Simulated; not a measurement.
# Run report: NiO, single-point calculation

- system: NiO (2 atoms in the cell)
- method: DFT PBE, scalar-relativistic, plane waves, PAW, spin-polarised

The structure derives from an entry of the Crystallography Open Database. It belongs to a series of runs on one base structure; here: volume × 1.06. Figures and captions count atoms from 1; the log counts them from 0 in places.

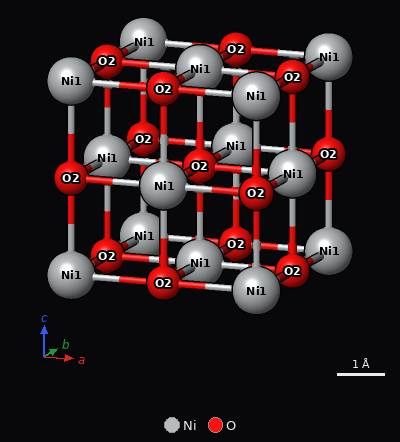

**Figure 1.** The structure as given in the input (ball-and-stick view of the cell 4 times as large as that of the calculation, set on its symmetry axes, seen slightly off an axis; atoms are numbered from 1 in the order of the input). An atom can appear more than once, as a periodic image. Near neighbours in the periodic cell (some may lie outside the picture): Ni has 6 O at 2.15 Å; O has 6 Ni at 2.15 Å.

Input file:
```yaml
crystal:
  lattice:
    - [0.0, 2.1495233669, 2.1495233669]
    - [2.1495233669, 0.0, 2.1495233669]
    - [2.1495233669, 2.1495233669, 0.0]
  atoms:
    - { symbol: Ni, position: [0.0, 0.0, 0.0], spin: 1.6 }
    - { symbol: O, position: [0.5, 0.5, 0.5], spin: 0.32 }
basis:
  ecutwfc: 420
kpoints:
  mp_grid: { grid: [18, 18, 18] }
hamiltonian:
  xc: pbe
scf:
  occupations: { method: gaussian, width: 0.1 }
output:
  forces: true
  stress: true
  eigenvalues: true
  populations: true
magnetization:
  spin_polarized: true
```

Run as:
```bash
dft run input.yaml --threads 1 --pin off --max-ram 2560MiB --backend cpu --events-out ev --progress --plain --runs-dir out
```

The program's output:
```
Engine: dft, aarch64-unknown-linux-gnu
Pseudopotentials: kind: paw
Pseudopotential: Ni, paw, valence charge 18, recommended cutoff 420 eV (normal), Ni.paw
Pseudopotential: O, paw, valence charge 6, recommended cutoff 420 eV (normal), O.paw
Functional definition: PBE
  parameter kappa = 0.804
  parameter beta = 0.06672455060314922
  exchange = pbe_x(kappa = kappa, mu = beta*pi^2/3)
  correlation = pbe_c(beta = beta)
Crystal: 2 atoms, lattice volume = 19.864 Å³
Basis set: ecut = 420 eV, 387 PW (Γ), exchange–correlation on 48×48×48 points (8 copies of the dense FFT grid, shifted against one another)
Bands: 17, of which v1, the nominal top of the filled ones, is band 12 counted from 1 (11 counted from 0)
Symmetry: 48 space group operations
Space group: Fm-3m (ITA 225), of the structure as read, at distance tolerance 2.7e-5 Å
Magnetic group: BNS 225.116 (UNI 1618), of the structure as read, at distance tolerance 2.7e-5 Å
k-points: 195 of 5832
Non-local potential: Ni, projectors of the file, l = 0: 3, l = 1: 2, l = 2: 3, l = 3: 1
Non-local potential: O, projectors of the file, l = 0: 2, l = 1: 2, l = 2: 1
PAW form: soft (Blöchl's): semilocal exchange-correlation on the pseudo side does not see the compensation charge
PAW one-centre angular grid: Ni, 590 points (default); XC on 64 Gauss nodes
PAW one-centre angular grid: O, 110 points (default); XC on 64 Gauss nodes
Initial density: superposition of atomic densities (chi_scale 0.1, normalization cell, long waves kept (reshape's long-wave potential 0.00 eV rms))
Starting moments: Σ|m| = 1.92 μB on 2 of 2 sites
Initial wavefunctions: pseudopotential atomic-orbital guess
Functional: x = pbe(κ = 0.804, μ = 0.2195149727645171), c = pbe(β = 0.06672455060314922)
SCF iter   1: F=—  HF=-6405.181345 eV  |F-HF|=—  |Δ(HF+E_count)|=         —  Δρ=2.53e-1 (↑8.62e-2 ↓2.53e-1)  dr2=1.18e1  dr2_m=2.89e0  M=0.444 μB ∫|m|=0.444 μB  β_m=0.30  ethr=3.10e-3  ⟨swp⟩=5.3  Hψ=28142  notcnv=0
Mixer restart at iter 1: flushing history
preconditioner: auto → none  [metal: Δε(μ)=0.006 eV  Ē_g=13.226 eV  σ=0.100 eV  W_gap=0.04  n_scr=8 (ndim 8)  ℏωp=33.3 eV  f_vac=0.000  D(μ)=1.66/eV (n_scr^D=14)  sad-step TF]
SCF iter   2: F=—  HF=-6404.637704 eV  |F-HF|=—  |Δ(HF+E_count)|=   5.44e-1  Δρ=1.19e-1 (↑6.14e-2 ↓1.19e-1)  dr2=1.96e0  dr2_m=1.12e0  M=0.542 μB ∫|m|=0.542 μB  β_m=0.42  ethr=3.10e-3  ⟨swp⟩=3.0  Hψ=17835  notcnv=0  defer=229
SCF iter   3: F=—  HF=-6404.994640 eV  |F-HF|=—  |Δ(HF+E_count)|=   3.57e-1  Δρ=4.45e-2 (↑1.41e-2 ↓4.45e-2)  dr2=3.32e-1  dr2_m=9.51e-2  M=0.669 μB ∫|m|=0.670 μB  β_m=0.48  ethr=3.10e-3  ⟨swp⟩=2.0  Hψ=11607  notcnv=0  defer=222
SCF iter   4: F=—  HF=-6405.376472 eV  |F-HF|=—  |Δ(HF+E_count)|=   3.82e-1  Δρ=5.26e-2 (↑3.04e-2 ↓5.26e-2)  dr2=8.99e-2  dr2_m=2.94e-1  M=1.118 μB ∫|m|=1.119 μB  β_m=0.57  ethr=1.38e-3  ⟨swp⟩=2.6  Hψ=12968  notcnv=0  defer=208
SCF iter   5: F=—  HF=-6405.634357 eV  |F-HF|=—  |Δ(HF+E_count)|=         —  Δρ=8.52e-2 (↑6.44e-2 ↓8.52e-2)  dr2=2.25e-1  dr2_m=9.72e-1  M=1.647 μB ∫|m|=1.650 μB  β_m=1.00  ethr=3.75e-4  ⟨swp⟩=2.0  Hψ=7567  notcnv=0  defer=208
Mixer restart at iter 5: flushing history
SCF iter   6: F=—  HF=-6405.824410 eV  |F-HF|=—  |Δ(HF+E_count)|=   1.90e-1  Δρ=3.84e-2 (↑3.84e-2 ↓3.73e-2)  dr2=7.12e-1  dr2_m=1.40e-3  M=1.630 μB ∫|m|=1.635 μB  β_m=0.57  ethr=2.08e-4  ⟨swp⟩=3.1  Hψ=16305  notcnv=0  defer=240
SCF iter   7: F=—  HF=-6405.943349 eV  |F-HF|=—  |Δ(HF+E_count)|=   1.19e-1  Δρ=8.40e-2 (↑2.67e-2 ↓8.40e-2)  dr2=1.44e0  dr2_m=2.09e-1  M=1.924 μB ∫|m|=1.934 μB  β_m=0.41  ethr=2.08e-4  ⟨swp⟩=3.1  Hψ=18192  notcnv=0  defer=199  recentre
SCF iter   8: F=—  HF=-6405.672471 eV  |F-HF|=—  |Δ(HF+E_count)|=   2.71e-1  Δρ=2.29e-2 (↑2.29e-2 ↓9.63e-3)  dr2=7.98e-2  dr2_m=2.28e-2  M=1.779 μB ∫|m|=1.786 μB  β_m=0.36  ethr=2.08e-4  ⟨swp⟩=3.0  Hψ=17578  notcnv=0  defer=226
SCF iter   9: F=—  HF=-6405.650955 eV  |F-HF|=—  |Δ(HF+E_count)|=   2.15e-2  Δρ=1.27e-2 (↑8.43e-3 ↓1.27e-2)  dr2=1.31e-2  dr2_m=1.56e-2  M=1.856 μB ∫|m|=1.865 μB  β_m=0.29  ethr=2.08e-4  ⟨swp⟩=2.5  Hψ=14457  notcnv=0  defer=208
SCF iter  10: F=—  HF=-6405.649533 eV  |F-HF|=—  |Δ(HF+E_count)|=   1.42e-3  Δρ=4.47e-3 (↑4.47e-3 ↓3.21e-3)  dr2=7.77e-3  dr2_m=1.63e-4  M=1.897 μB ∫|m|=1.908 μB  β_m=0.44  ethr=5.46e-5  ⟨swp⟩=2.1  Hψ=9612  notcnv=0  defer=208
SCF iter  11: F=—  HF=-6405.647791 eV  |F-HF|=—  |Δ(HF+E_count)|=   1.74e-3  Δρ=3.66e-3 (↑2.93e-3 ↓3.66e-3)  dr2=9.85e-4  dr2_m=1.75e-3  M=1.913 μB ∫|m|=1.925 μB  β_m=0.72  ethr=3.24e-5  ⟨swp⟩=1.6  Hψ=8291  notcnv=0  defer=208
SCF iter  12: F=—  HF=-6405.647797 eV  |F-HF|=—  |Δ(HF+E_count)|=   5.92e-6  Δρ=3.19e-4 (↑9.82e-5 ↓3.19e-4)  dr2=9.28e-6  dr2_m=7.56e-6  M=1.908 μB ∫|m|=1.920 μB  β_m=0.86  ethr=4.10e-6  ⟨swp⟩=2.0  Hψ=9493  notcnv=0  defer=208
SCF iter  13: F=—  HF=-6405.647812 eV  |F-HF|=—  |Δ(HF+E_count)|=   1.53e-5  Δρ=2.30e-4 (↑1.67e-4 ↓2.30e-4)  dr2=2.86e-6  dr2_m=6.64e-6  M=1.909 μB ∫|m|=1.920 μB  β_m=0.86  ethr=3.87e-8  ⟨swp⟩=2.0  Hψ=10718  notcnv=0  defer=208
SCF iter  14: F=—  HF=-6405.647813 eV  |F-HF|=—  |Δ(HF+E_count)|=   6.12e-7  Δρ=1.09e-4 (↑7.46e-5 ↓1.09e-4)  dr2=8.22e-7  dr2_m=1.38e-6  M=1.908 μB ∫|m|=1.920 μB  β_m=0.93  ethr=1.19e-8  ⟨swp⟩=2.2  Hψ=8333  notcnv=0  defer=208
SCF iter  15: F=—  HF=-6405.647813 eV  |F-HF|=—  |Δ(HF+E_count)|=   1.14e-7  Δρ=2.46e-5 (↑1.66e-5 ↓2.46e-5)  dr2=3.74e-8  dr2_m=6.98e-8  M=1.908 μB ∫|m|=1.920 μB  β_m=0.97  ethr=3.42e-9  ⟨swp⟩=2.0  Hψ=8747  notcnv=0  defer=208
SCF iter  16: F=-6405.647813 eV  HF=-6405.647813 eV  |F-HF|=6.74e-10  |Δ(HF+E_count)|=   2.47e-9  Δρ=2.23e-6 (↑1.09e-6 ↓2.23e-6)  dr2=8.19e-10  dr2_m=3.57e-10  M=1.908 μB ∫|m|=1.920 μB  ethr=1.56e-10  ⟨swp⟩=4.4  Hψ=25096  notcnv=0
SCF 1 converged in 16 iterations: F = -6405.647813 eV  dr2 = 8.19e-10
  greatest PAW one-centre occupation: 1.002 electrons in one spin orbital (limit 2), on the Ni atom at site 0 (counted from 0), in its partial waves of l = 1
```

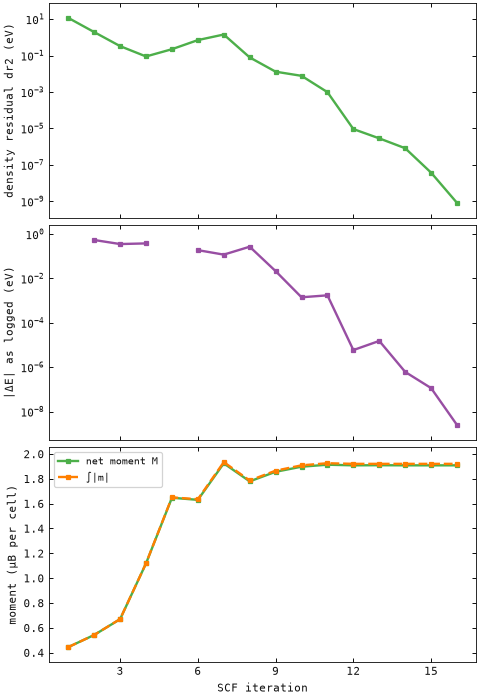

**Figure 2.** Convergence of the self-consistent field: density residual dr2, size of the energy change and magnetic moment against the SCF iteration. The residual falls unevenly and jumps up by a factor of two or more 3 times on the way down. The net moment goes from 0.4 to 1.9 μB per cell.

```
SCF converged after 16 iterations
Magnetization: 1.9083 μB (12.9541 up, 11.0459 down)
Absolute magnetization: 1.9193 μB (∫|ρ↑−ρ↓|, with the PAW one-centre terms)
Spin contamination: 0.0047 ħ² per cell (⟨S²⟩ above its minimum at these occupations)
Per-site moments (μB) at R_I (Å): [(1.5334584971613594, 0.88667838884625), (0.3216551894574959, 0.88667838884625)]
Free energy (F): -6405.647813 eV
Harris-Foulkes:  -6405.647813 eV  (|F-HF|=6.74e-10)
Internal energy: -6405.643687 eV  (E = F + TS)
E sigma→0 (E₀):  -6405.645750 eV
Entropy (-TS):   -0.004126 eV (-2.063 meV/atom)
Fermi energy:    12.634409 eV
--- Per-component energies (eV) ---
  E_band       = -363.885599
  E_kinetic    = 448.848371
  E_local      = -4144.011780  (includes V_loc(G=0)·N_el)
  E_nonlocal   = 692.459141
  E_hartree    = 1702.518402
  E_xc         = -154.984005
  E_vxc        = -198.699421  (∫ρ·V_xc dr)
  E_paw        = -1792.013502  (= ΣΔE_a)
  E_vpaw       = -567.520350  (= ΣTr[D̂ρ^β])
  E_aug_tail   = 0.002856  (compensation charges beyond the density's cutoff)
  E_ewald      = -3158.463170
  E_smearing   = -0.004126  (= −TS)
  E_closure    = -0.000000  (closes the sum)
  Σ components = -6405.647813   (vs F -6405.647813, Δ=0.00e0)
--- Forces (eV/Å), atoms counted from 1 ---
  atom   1  Ni    -0.00000000     0.00000000     0.00000000
  atom   2  O      0.00000000     0.00000000    -0.00000000
  max |Σ_I F_I| component: 1.73e-29 eV/Å
--- Stress (GPa, compression-positive) ---
       -8.768686      -0.000000       0.000000
       -0.000000      -8.768686      -0.000000
       -0.000000       0.000000      -8.768686
  P = ⅓ Tr σ = -8.7687 GPa (-87.687 kbar)
--- Band table (eV; the first three rows and the last of 390) ---
  k-point 0 ↑: bands = ["-91.7623", "-52.1359", "-52.1359", "-52.1359", "-6.9127", "9.5296", "9.5296", "10.0297", "10.0297", "10.0297", "10.1417", "10.1417", "10.1417", "13.7133", "30.1603", "30.8566", "30.8566"]
  k-point 1 ↑: bands = ["-91.7622", "-52.1365", "-52.1360", "-52.1360", "-6.8824", "9.2711", "9.2711", "9.6147", "10.0795", "10.0795", "10.3326", "10.3778", "10.3778", "13.9563", "29.0861", "30.7290", "30.7290"]
  k-point 2 ↑: bands = ["-91.7621", "-52.1383", "-52.1363", "-52.1363", "-6.7939", "8.8668", "8.8668", "8.9459", "10.1364", "10.1364", "10.4604", "10.8038", "10.8038", "14.5532", "27.6309", "30.2706", "30.2706"]
  k-point 194 ↓: bands = ["-89.7949", "-50.2336", "-50.2315", "-50.2266", "-5.0433", "7.4234", "7.7587", "8.1552", "11.5866", "11.7874", "11.9558", "12.9819", "13.6880", "20.8504", "23.1232", "23.3126", "25.7418"]
--- Löwdin populations: 2 sites ---
  site symbol       q [e]    m [muB]
     0     Ni     16.9218     1.5125
     1      O      6.9644     0.3966
  spilling = 0.004744 (of n_electrons = 24.000000)
```

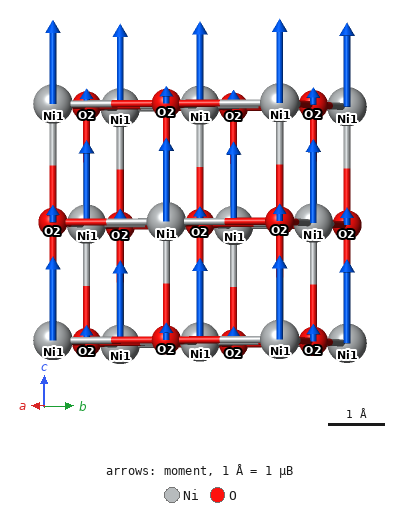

**Figure 3.** Magnetic moments of the sites as blue arrows (ball-and-stick view of the cell 4 times as large as that of the calculation, set on its symmetry axes, seen at an oblique angle; atoms are numbered from 1 in the order of the input); small moments hardly show. The run is collinear, so the axis drawn is arbitrary. Site moments: Ni1 (1.53 μB); O2 (0.32 μB). They are counted near the atoms and needn't add up to the moment of the cell.

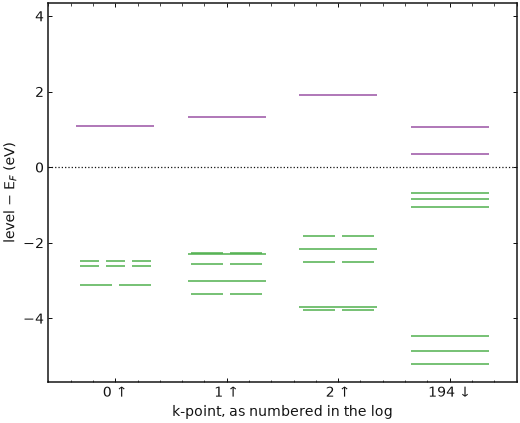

**Figure 4.** Kohn–Sham levels near the Fermi level (dotted) at the few k-points that the log prints; levels within 0.02 eV of each other stand side by side. The system is metallic on the full mesh.

Summary:

| quantity | value |
| --- | --- |
| outcome | converged |
| space group (tolerance 0.01 Å) | Fm-3m (225) |
| electrons treated | 24 |
| free energy | −6405.6478 eV |
| Fermi energy | 12.634 eV |
| gap on the k-point mesh | none (metallic) |
| net moment of the cell | 1.91 μB |
| integrated absolute moment | 1.92 μB |
| pressure | −8.77 GPa |
| largest force (length of the vector) | under 0.001 eV/Å |
| hardware | 1 thread of Arm Neoverse V1, 24 GiB of memory available, shared host |
| wall time | 18 s |
| peak memory | 0.4 GiB |

Remarks:

The cell is under a tension of 8.8 GPa at this level, so it is not at its volume of zero pressure.
